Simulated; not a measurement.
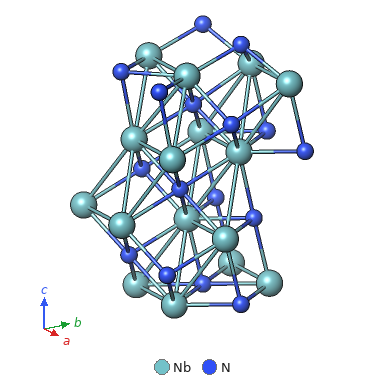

System: C on a slab of content NbN. The picture shows the clean slab (repeated in the plane, vacuum cut away).

The given structure:
```
CELL_PARAMETERS angstrom
2.95830 0.00000 0.00000
-1.47910 6.07600 0.00000
0.00000 0.00000 25.32430
ATOMIC_POSITIONS crystal
Nb 0.16204 0.32408 0.33565
N 0.79445 0.58889 0.34329
Nb 0.42685 0.85371 0.35093
N 0.58889 0.17779 0.38916
Nb 0.75093 0.50187 0.42738
N 0.38334 0.76668 0.43502
Nb 0.01575 0.03150 0.44267
N 0.17779 0.35558 0.48089
Nb 0.34208 0.68438 0.51991
N 0.97285 0.94568 0.52773
Nb 0.60324 0.20661 0.53420
N 0.76775 0.53557 0.57077
Nb 0.92907 0.85801 0.61465
N 0.56694 0.13473 0.62081
Nb 0.19670 0.39417 0.62208
N 0.34776 0.69537 0.65500
```

Computed with an electronic-structure code: adsorption at several starting sites on a slab cut from the named crystal, one adsorbate a surface cell, the lower planes held, the adsorption energy counts from the clean slab and the free, spin-polarised adsorbate, negative where bound, plane waves with PAW datasets, Γ-centred k mesh. Level: PBEsol, no spin polarisation.

crystal formula NbN; crystal space group number 194; Miller index h 1; Miller index k 0; Miller index l 1; top plane N; bottom plane Nb2N; planes 8; surface cell (1, 1); slab thickness as cut 8.32 Å; vacuum 17 Å; surface area 17.98 Å²; wave cutoff 420 eV; k mesh 10×5×1; occupations Gaussian; smearing width 0.1 eV; boundary dipole corrected; adsorbate C.

Sites are named by a rule of distances and placed in fractions of the cell vectors a and b; the slab's top layers relax too; key: 1 = top site at (0.35, 0.69); 2 = hollow site at (0.11, 0.22).

Describe the result: the adsorption energy of each starting site.

The adsorbate slid sideways from no. 1 (by 0.9 Å) and no. 2 (by 0.9 Å). Among these starts the lowest is no. 1, at −6.105 eV; no. 2 is 1.090 eV higher. The height over highest slab atom, in Å, is 0.661 for no. 1 and 0.187 for no. 2. The lateral move, in Å, is 0.89 for no. 1 and 0.92 for no. 2. The dipole change, in e Å, is −0.086 for no. 1 and −0.192 for no. 2.

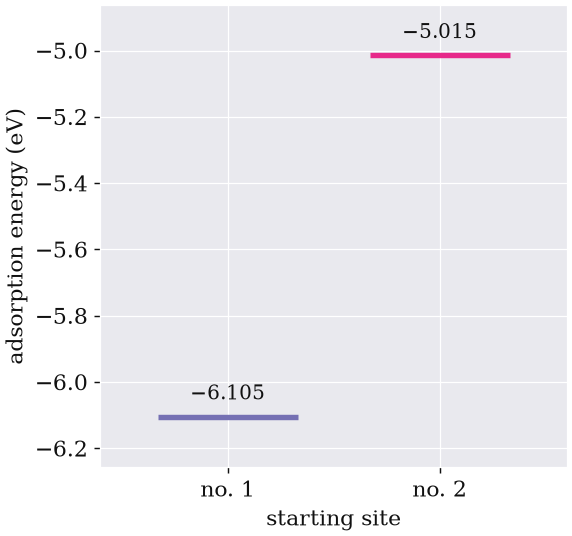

Caveats: k mesh lowers the symmetry; xc potential rough in thin density.

Cost: 3 timed runs behind this (PBEsol relaxation; inputs of 16 to 17 atoms) needed 4.6 to 16 min of wall time each, on 4 threads of Arm Neoverse V2. Launch command: `dft run input.yaml --threads 4 --pin off --max-ram 10240MiB --backend cpu --events-out ev --progress --plain --runs-dir out`. The hosts were shared, so the times are rough. The program was a development build.
